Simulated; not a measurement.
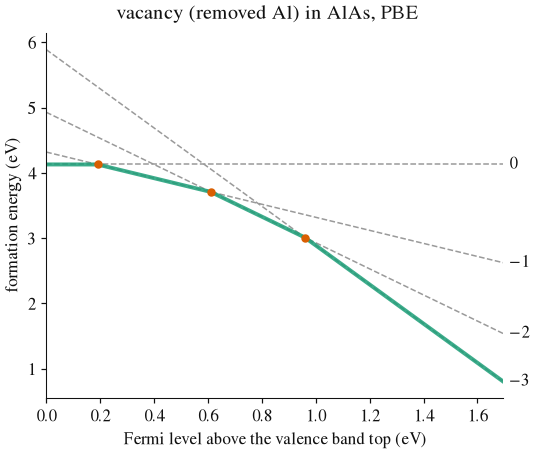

The plot gives the computed formation energy of each charge state against the Fermi level for vacancy (removed Al) in AlAs. The thick line follows the lowest charge state; the axis spans the host's computed gap.

Cell as given: a = 4.042 Å, b = 4.042 Å, c = 6.641 Å, α = 90.00°, β = 90.00°, γ = 120.00°; 4 atoms.

How it was computed, with an electronic-structure code: charge states of a point defect in a periodic supercell, each relaxed, energies over the elements' standard states with the Fermi level at the host's valence band top, point-charge and potential alignment terms added, no band filling term, levels over that top; plane waves with PAW datasets; energies extrapolated to zero smearing. Level: PBE, allowed.

host atoms in supercell 48; wave cutoff 420 eV; k mesh 2×2×2; occupations Gaussian; smearing width 0.01 eV; k shift (0.5, 0.5, 0.5) (mesh steps); start displacement 0 Å; defect kind vacancy; removed element Al; defect place (0.3333, 0.6667, 0.0007) (fraction of the host cell vector); host gap 1.695 eV; static dielectric xx yy zz (11.25, 11.25, 12.03).

Question: At which Fermi levels does the stable charge change?

Answer: The stable charge changes at 0.19 eV (0/−1), 0.61 eV (−1/−2) and 0.96 eV (−2/−3) above the valence band top.

Question: Which charge is stable in p-type, intrinsic and n-type conditions?

Answer: The lowest state is 0 at the valence band top, −2 at mid-gap and −3 at the conduction band bottom, 1.70 eV higher.

Keep in mind: a crossing between the sampled k points may be missed; bands touch, and spin-orbit coupling could open a gap; charged cell in a neutralising background; coarse k mesh; narrow smearing for a metal; small supercell; starting moments lost; symmetry that the supercell leaves at the site kept.

The computed values:

```csv
charge,formation energy with the Fermi level at the valence band top (eV)
0,4.13
-1,4.32
-2,4.93
-3,5.89
```

Wall time of the runs: PBE single point (48 atoms), 35 s on 4 threads of Arm Neoverse V1; PBE relaxation (4 runs, 47 atoms), 3.6 to 7.1 min each on 4 threads (processor not recorded). Launch command: `dft run input.yaml --threads 4 --pin off --max-ram 6144MiB --backend cpu --events-out ev --progress --plain --runs-dir out`. This isn't a like-for-like benchmark. Some machines were shared, so the times are rough. The program was a development build.
